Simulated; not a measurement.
LuPO₄

Input

```
crystal:
  lattice:
    - [-3.396, 3.396, 2.9775]
    - [3.396, -3.396, 2.9775]
    - [3.396, 3.396, -2.9775]
  atoms:
    - { symbol: Lu, position: [0.75, 0.25, 0.5] }
    - { symbol: Lu, position: [0.0, 0.0, 0.0] }
    - { symbol: P, position: [0.5, 0.5, 0.0] }
    - { symbol: P, position: [0.25, 0.75, 0.5] }
    - { symbol: O, position: [0.5149, 0.3389, 0.176] }
    - { symbol: O, position: [0.0889, 0.4129, 0.324] }
    - { symbol: O, position: [0.1629, 0.3389, 0.824] }
    - { symbol: O, position: [0.0889, 0.7649, 0.676] }
    - { symbol: O, position: [0.2351, 0.9111, 0.324] }
    - { symbol: O, position: [0.6611, 0.4851, 0.824] }
    - { symbol: O, position: [0.5871, 0.9111, 0.676] }
    - { symbol: O, position: [0.6611, 0.8371, 0.176] }
kpoints:
  mp_grid: { grid: [5, 5, 5] }
scf:
  occupations: { method: fermi_dirac, width: 0.02 }
hamiltonian:
  xc: pbe
  pseudopotentials: { kind: paw }
output:
  forces: true
  stress: true
  populations: true
  efg:
    quadrupole_moments_barn: { Lu: 3.49, O: -0.02558 }
    contact_densities: true
  write_density: true
  write_potential: true
  elf: true
  volumetric_format: npy
```

Run with:

```sh
dft run input.yaml --threads 1 --pin off --max-ram 2560MiB --backend cpu --events-out ev --progress --plain --runs-dir out
```

Below, planes, directions and counts refer to the conventional cell (a = 6.79 Å, b = 6.79 Å, c = 5.96 Å, α = 90.00°, β = 90.00°, γ = 90.00°).

Space group I4₁/amd; not relaxed (largest force 0.9 eV/Å); computed pressure about 8 GPa in this cell.

Computed with an electronic-structure code, DFT, PBE, plane-wave PAW, default files, scalar-relativistic.

In a PAW calculation such maps are meaningful between the atoms, not at the nuclei.

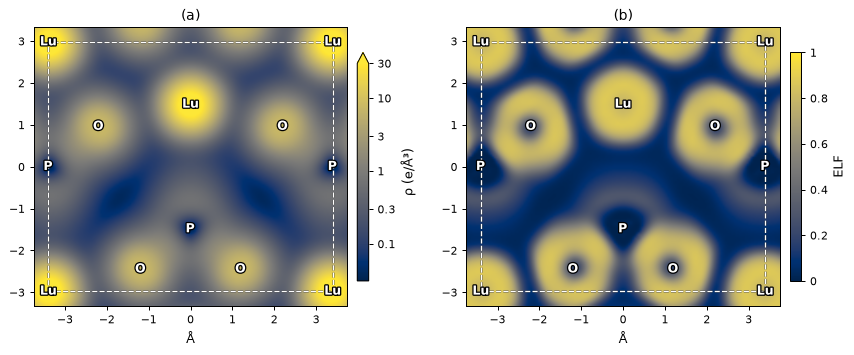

Figure 1. (a) valence charge density (pseudo); (b) ELF on the (100) plane of the conventional cell.

> Describe what can be read from this map.

- The section cuts through Lu, P and O sites.
- P–O (1.53 Å): the density is about 1.8 e/Å³ at the midpoint; the ELF peaks at about 0.85 between the atoms; a polar covalent bond.
- Lu–O (2.26 Å): the density is about 0.42 e/Å³ at the midpoint; the ELF peaks at about 0.85 in the valence shell of O, 0.6 Å from its nucleus, and drops to about 0.10 between the two atoms (no shared electron pair shows on this line).
- Lu–O (2.35 Å): ρ is about 0.36 e/Å³ halfway; the ELF peaks at about 0.85 in the valence shell of O, 0.6 Å from its nucleus, and drops to about 0.10 between the two atoms: no shared electron pair shows on this line.
- Between the atoms the lowest density in this plane is 0.04 e/Å³.
- The features right at Lu lie inside the PAW spheres, where the map follows smoothed inner orbitals and isn't to be read closely.

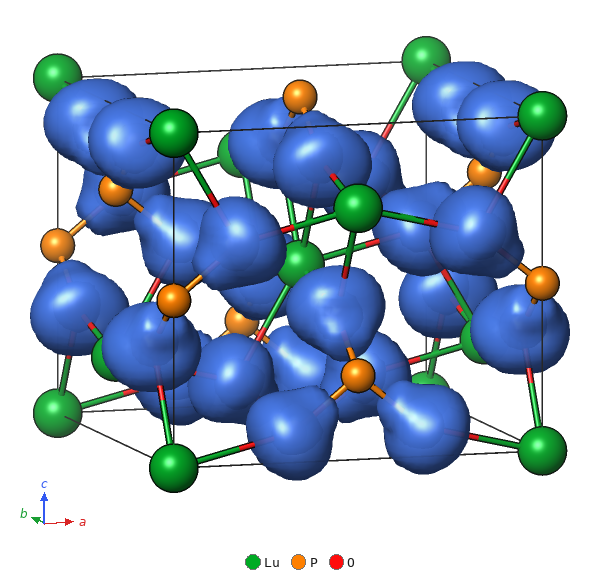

Figure 2. Isosurface of the electron localisation function at 0.75 (blue), seen slightly off an axis. Core shells and regions of very low density are left out. Sticks mark near contacts.

> What do the ELF domains correspond to?

At this value the surface marks out 16 regions on O in which the atom's valence shell and bonds are merged, counted in one cell of 24 atoms. Any copies at cell faces, edges or corners count once.

> Metal or insulator at this level of theory?

It is gapped, with a Kohn–Sham gap of 6.2 eV at the computed k-points (the band edges may lie off the mesh, which would make the gap smaller).

Timing: the run behind this (12 atoms in its input) took 18 s (wall time) on one thread of Arm Neoverse V2. The host was shared, so the time is rough. The program was a development build.
